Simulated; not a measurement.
## Two runs on SrCo₂P₂

System: SrCo₂P₂ (I4/mmm, 5 atoms in the cell).
Method of the first run: DFT, LDA, PAW, plane waves, scalar-relativistic, spin-polarised.

The structure derives from an entry of the Crystallography Open Database. Text and figures count atoms from 1; the logs count them from 0 in places.

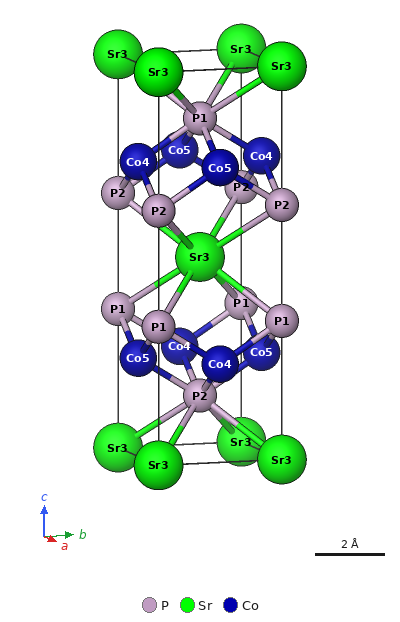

**Figure 1.** The structure as given in the input (ball-and-stick view of the cell 2 times as large as that of the calculation, set on its symmetry axes, seen slightly off an axis; atoms are numbered from 1 in the order of the input).

## The input, the first run
```yaml
crystal:
  lattice:
    - [-1.897, 1.897, 5.805]
    - [1.897, -1.897, 5.805]
    - [1.897, 1.897, -5.805]
  atoms:
    - { symbol: P, position: [0.3525, 0.3525, 0.0] }
    - { symbol: P, position: [0.6475, 0.6475, 0.0] }
    - { symbol: Sr, position: [0.0, 0.0, 0.0] }
    - { symbol: Co, position: [0.75, 0.25, 0.5], spin: 3.0 }
    - { symbol: Co, position: [0.25, 0.75, 0.5], spin: 3.0 }
magnetization:
  spin_polarized: true
hamiltonian:
  xc: lda
  pseudopotentials: { kind: paw }
basis:
  ecutwfc: 420
kpoints:
  mp_grid: { grid: [6, 6, 7] }
scf:
  occupations: { method: fermi_dirac, width: 0.02 }
  lower_state_search: "off"
output:
  forces: true
  stress: true
```

Hardware: 2 threads of an Arm (aarch64) CPU, shared host.

## Output, shortened to warnings, some set-up lines, iterations and results (the first run)
```
Warning: crystal.symmetry: narrowed to the stabiliser of the k-point mesh — unitary ops 16 → 4; excluded 12 operations that carry a point of the 6×6×7 mesh (shift [0, 0, 0]) off the mesh (the run samples exactly the mesh kpoints.mp_grid names, as under crystal.symmetry.detect: false, and its converged state has the mesh's symmetry, not the crystal's; ε∞, the Born charges and the force constants …
Basis set: ecut = 420 eV, 1623 PW (Γ), FFT grids on a1+a3, a2+a3, a3
Symmetry: 4 space group operations
k-points: 76 of 252
Initial density: superposition of atomic densities (chi_scale 0.1, normalization cell, long waves kept (reshape's long-wave potential 0.02 eV rms))
[...]
SCF iter   1: F=—  HF=-15026.889537 eV  |F-HF|=—  |Δ(HF+E_count)|=         —  Δρ=1.45e-1 (↑1.45e-1 ↓4.62e-2)  dr2=2.53e1  dr2_m=2.13e0  M=4.141 μB ∫|m|=4.466 μB  β_m=0.30  …
SCF iter   2: F=—  HF=-15025.459633 eV  |F-HF|=—  |Δ(HF+E_count)|=    1.43e0  Δρ=1.64e-1 (↑6.78e-2 ↓1.64e-1)  dr2=6.37e0  dr2_m=1.01e1  M=2.247 μB ∫|m|=2.654 μB  β_m=0.30  …
SCF iter   3: F=—  HF=-15025.503166 eV  |F-HF|=—  |Δ(HF+E_count)|=   4.35e-2  Δρ=9.33e-2 (↑9.33e-2 ↓4.20e-2)  dr2=2.01e0  dr2_m=3.41e0  M=2.794 μB ∫|m|=3.142 μB  β_m=0.37  …
SCF iter   4: F=—  HF=-15025.845976 eV  |F-HF|=—  |Δ(HF+E_count)|=   3.43e-1  Δρ=1.04e-1 (↑4.73e-2 ↓1.04e-1)  dr2=2.46e0  dr2_m=4.30e0  M=1.817 μB ∫|m|=2.206 μB  β_m=0.22  …
SCF iter   5: F=—  HF=-15026.015140 eV  |F-HF|=—  |Δ(HF+E_count)|=   1.69e-1  Δρ=5.13e-2 (↑4.91e-2 ↓5.13e-2)  dr2=7.82e-2  dr2_m=1.92e0  M=1.628 μB ∫|m|=1.973 μB  β_m=0.38  …
[... 8 lines ...]
SCF iter  14: F=—  HF=-15026.382584 eV  |F-HF|=—  |Δ(HF+E_count)|=   2.71e-6  Δρ=3.44e-5 (↑1.32e-5 ↓3.44e-5)  dr2=4.64e-7  dr2_m=3.39e-7  M=0.647 μB ∫|m|=0.699 μB  β_m=0.98  …
SCF iter  15: F=—  HF=-15026.382584 eV  |F-HF|=—  |Δ(HF+E_count)|=   4.72e-8  Δρ=1.79e-5 (↑5.10e-6 ↓1.79e-5)  dr2=2.26e-7  dr2_m=7.20e-8  M=0.645 μB ∫|m|=0.698 μB  β_m=0.83  …
SCF iter  16: F=-15026.382584 eV  HF=-15026.382584 eV  |F-HF|=6.42e-10  |Δ(HF+E_count)|=   6.99e-9  Δρ=5.39e-6 (↑5.39e-6 ↓4.40e-6)  dr2=3.98e-9  dr2_m=1.73e-8  M=0.646 μB …
SCF iter  17: F=-15026.382584 eV  HF=-15026.382584 eV  |F-HF|=6.15e-9  |Δ(HF+E_count)|=   4.63e-9  Δρ=2.09e-6 (↑9.36e-7 ↓2.09e-6)  dr2=6.84e-9  dr2_m=3.01e-10  M=0.646 μB …
SCF 1 converged in 17 iterations: F = -15026.382584 eV  dr2 = 6.84e-9
SCF converged after 17 iterations
Magnetization: 0.6458 μB (27.3229 up, 26.6771 down)
Absolute magnetization: 0.6981 μB (∫|ρ↑−ρ↓|, with the PAW one-centre terms)
Spin contamination: 0.0081 ħ² per cell (⟨S²⟩ above its minimum at these occupations)
Per-site moments (μB) at R_I (Å): [(0.001991202251397366, 0.9237392503755983), (0.001991202251397229, 0.9237392503755987), (0.009379416553435535, 1.312877315604548), (0.30330525771613487, 0.9237392503755983), (0.30330525771613487, 0.9237392503755983)]
Free energy (F): -15026.382584 eV
Harris-Foulkes:  -15026.382584 eV  (|F-HF|=6.15e-9)
Internal energy: -15026.378026 eV  (E = F + TS)
E sigma→0 (E₀):  -15026.380305 eV
Entropy (-TS):   -0.004557 eV (-0.911 meV/atom)
Fermi energy:    11.811368 eV
--- Per-component energies (eV) ---
  E_band       = -725.063182
  E_kinetic    = 1302.043658
  E_local      = -9874.935301  (includes V_loc(G=0)·N_el)
  E_nonlocal   = 1197.459926
  E_hartree    = 4195.137159
  E_xc         = -611.913223
  E_vxc        = -696.430474  (∫ρ·V_xc dr)
  E_paw        = -6584.805071  (= ΣΔE_a)
  E_vpaw       = -1043.485653  (= ΣTr[D̂ρ^β])
  E_aug_tail   = 0.000048  (compensation charges beyond the density's cutoff)
  E_ewald      = -4650.730562
  E_core_change = 1.365340  (= ΣΔE_core)
  E_smearing   = -0.004557  (= −TS)
  E_closure    = -0.000000  (closes the sum)
  Σ components = -15026.382584   (vs F -15026.382584, Δ=0.00e0)
--- Forces (eV/Å), atoms counted from 1 ---
  atom   1  P     -0.00858239    -0.00858239    -1.04045866
  atom   2  P      0.00858239     0.00858239     1.04045866
  atom   3  Sr     0.00000000    -0.00000000     0.00000000
  atom   4  Co    -0.00237319     0.00237319     0.00000000
  atom   5  Co     0.00237319    -0.00237319    -0.00000000
  max |Σ_I F_I| component: 2.52e-29 eV/Å
--- Stress (GPa, compression-positive) ---
      -11.136753       0.031142       0.008061
        0.031142     -11.136753       0.008061
        0.008062       0.008062      -8.917648
  P = ⅓ Tr σ = -10.3971 GPa (-103.971 kbar)
```

For the second run the input was changed thus:
```diff
+  algorithm: density_mixing
+  mixing: { spin_hold: "off" }
```

How does the second run compare with the first run?

The energy is the same within 0.01 meV per atom. The number of SCF iterations is the same.

## Output, shortened to warnings, some set-up lines, iterations and results (the second run)
```
Warning: crystal.symmetry: narrowed to the stabiliser of the k-point mesh — unitary ops 16 → 4; excluded 12 operations that carry a point of the 6×6×7 mesh (shift [0, 0, 0]) off the mesh (the run samples exactly the mesh kpoints.mp_grid names, as under crystal.symmetry.detect: false, and its converged state has the mesh's symmetry, not the crystal's; ε∞, the Born charges and the force constants …
Basis set: ecut = 420 eV, 1623 PW (Γ), FFT grids on a1+a3, a2+a3, a3
Symmetry: 4 space group operations
k-points: 76 of 252
Initial density: superposition of atomic densities (chi_scale 0.1, normalization cell, long waves kept (reshape's long-wave potential 0.02 eV rms))
[...]
SCF iter   1: F=—  HF=-15026.809403 eV  |F-HF|=—  |Δ(HF+E_count)|=         —  Δρ=1.41e-1 (↑1.41e-1 ↓5.01e-2)  dr2=2.45e1  dr2_m=2.02e0  M=4.082 μB ∫|m|=4.358 μB  β_m=0.30  …
SCF iter   2: F=—  HF=-15025.806416 eV  |F-HF|=—  |Δ(HF+E_count)|=    1.00e0  Δρ=1.52e-1 (↑5.43e-2 ↓1.52e-1)  dr2=6.86e0  dr2_m=7.86e0  M=2.074 μB ∫|m|=2.425 μB  β_m=0.29  …
SCF iter   3: F=—  HF=-15025.417888 eV  |F-HF|=—  |Δ(HF+E_count)|=   3.89e-1  Δρ=7.68e-2 (↑7.68e-2 ↓6.66e-2)  dr2=2.93e-1  dr2_m=3.88e0  M=2.410 μB ∫|m|=2.747 μB  β_m=0.06  …
SCF iter   4: F=—  HF=-15025.625295 eV  |F-HF|=—  |Δ(HF+E_count)|=   2.07e-1  Δρ=6.80e-2 (↑6.80e-2 ↓6.72e-2)  dr2=1.74e-1  dr2_m=3.46e0  M=2.078 μB ∫|m|=2.435 μB  β_m=0.11  …
SCF iter   5: F=—  HF=-15026.132115 eV  |F-HF|=—  |Δ(HF+E_count)|=   5.07e-1  Δρ=5.61e-2 (↑5.61e-2 ↓2.91e-2)  dr2=5.25e-1  dr2_m=1.36e0  M=1.584 μB ∫|m|=1.898 μB  β_m=0.34  …
[... 8 lines ...]
SCF iter  14: F=—  HF=-15026.382584 eV  |F-HF|=—  |Δ(HF+E_count)|=   2.33e-6  Δρ=8.05e-5 (↑8.05e-5 ↓2.41e-5)  dr2=3.19e-6  dr2_m=1.92e-6  M=0.647 μB ∫|m|=0.700 μB  β_m=0.91  …
SCF iter  15: F=—  HF=-15026.382584 eV  |F-HF|=—  |Δ(HF+E_count)|=   3.91e-7  Δρ=1.78e-5 (↑1.46e-5 ↓1.78e-5)  dr2=5.97e-7  dr2_m=1.13e-8  M=0.646 μB ∫|m|=0.698 μB  β_m=0.87  …
SCF iter  16: F=-15026.382584 eV  HF=-15026.382584 eV  |F-HF|=2.49e-8  |Δ(HF+E_count)|=   5.49e-8  Δρ=3.21e-6 (↑2.96e-6 ↓3.21e-6)  dr2=2.80e-8  dr2_m=9.99e-10  M=0.646 μB …
SCF iter  17: F=-15026.382584 eV  HF=-15026.382584 eV  |F-HF|=6.26e-9  |Δ(HF+E_count)|=   2.20e-9  Δρ=1.81e-6 (↑1.81e-6 ↓1.21e-6)  dr2=7.15e-9  dr2_m=1.19e-10  M=0.646 μB …
SCF 1 converged in 17 iterations: F = -15026.382584 eV  dr2 = 7.15e-9
SCF converged after 17 iterations
an eigenvalue changed by more than its tolerance at an iteration that met the thresholds in force, so the SCF went on 1 time: the last check found none over its tolerance
Magnetization: 0.6458 μB (27.3229 up, 26.6771 down)
Absolute magnetization: 0.6981 μB (∫|ρ↑−ρ↓|, with the PAW one-centre terms)
Spin contamination: 0.0081 ħ² per cell (⟨S²⟩ above its minimum at these occupations)
Per-site moments (μB) at R_I (Å): [(0.0019905076589326136, 0.9237392503755983), (0.0019905076589325967, 0.9237392503755987), (0.009379442894222382, 1.312877315604548), (0.3033215379300697, 0.9237392503755983), (0.30332153793006944, 0.9237392503755983)]
Free energy (F): -15026.382584 eV
Harris-Foulkes:  -15026.382584 eV  (|F-HF|=6.26e-9)
Internal energy: -15026.378026 eV  (E = F + TS)
E sigma→0 (E₀):  -15026.380305 eV
Entropy (-TS):   -0.004557 eV (-0.911 meV/atom)
Fermi energy:    11.811367 eV
--- Per-component energies (eV) ---
  E_band       = -725.063021
  E_kinetic    = 1302.043593
  E_local      = -9874.935398  (includes V_loc(G=0)·N_el)
  E_nonlocal   = 1197.459986
  E_hartree    = 4195.137267
  E_xc         = -611.913195
  E_vxc        = -696.430439  (∫ρ·V_xc dr)
  E_paw        = -6584.805105  (= ΣΔE_a)
  E_vpaw       = -1043.485698  (= ΣTr[D̂ρ^β])
  E_aug_tail   = 0.000048  (compensation charges beyond the density's cutoff)
  E_ewald      = -4650.730562
  E_core_change = 1.365340  (= ΣΔE_core)
  E_smearing   = -0.004557  (= −TS)
  E_closure    = 0.000000  (closes the sum)
  Σ components = -15026.382584   (vs F -15026.382584, Δ=0.00e0)
--- Forces (eV/Å), atoms counted from 1 ---
  atom   1  P     -0.00858163    -0.00858163    -1.04046450
  atom   2  P      0.00858163     0.00858163     1.04046450
  atom   3  Sr     0.00000000    -0.00000000    -0.00000000
  atom   4  Co    -0.00237152     0.00237152     0.00000000
  atom   5  Co     0.00237152    -0.00237152    -0.00000000
  max |Σ_I F_I| component: 2.22e-16 eV/Å
--- Stress (GPa, compression-positive) ---
      -11.136685       0.031133       0.008049
        0.031133     -11.136685       0.008049
        0.008049       0.008049      -8.917692
  P = ⅓ Tr σ = -10.3970 GPa (-103.970 kbar)
```

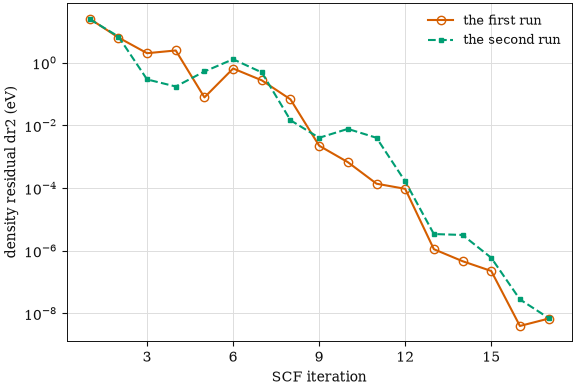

**Figure 2.** Convergence of the two runs: density residual dr2 against the SCF iteration. The first run takes 17 iterations in all, and the second run takes 17.

## The two runs side by side

| quantity | the first run | the second run |
| --- | --- | --- |
| outcome | converged | converged |
| free energy per atom (eV) | −3005.2765 | −3005.2765 |
| energy per atom, smearing taken to zero (eV) | −3005.2761 | −3005.2761 |
| net moment of the cell (μB) | 0.65 | 0.65 |
| absolute moment of the cell (μB) | 0.70 | 0.70 |
| pressure (GPa) | −10.40 | −10.40 |
| largest force (eV/Å) | 1.041 | 1.041 |
| SCF iterations | 17 | 17 |
| irreducible k-points | 76 | 76 |
| plane waves at Γ | 1623 | 1623 |
| wall time (shared host) | 25 s | 25 s |

For both runs: Warnings: the k-point mesh lowers the symmetry that the run can use. The cell is under a tension of 10.4 GPa at this level, so it is not at its equilibrium volume.
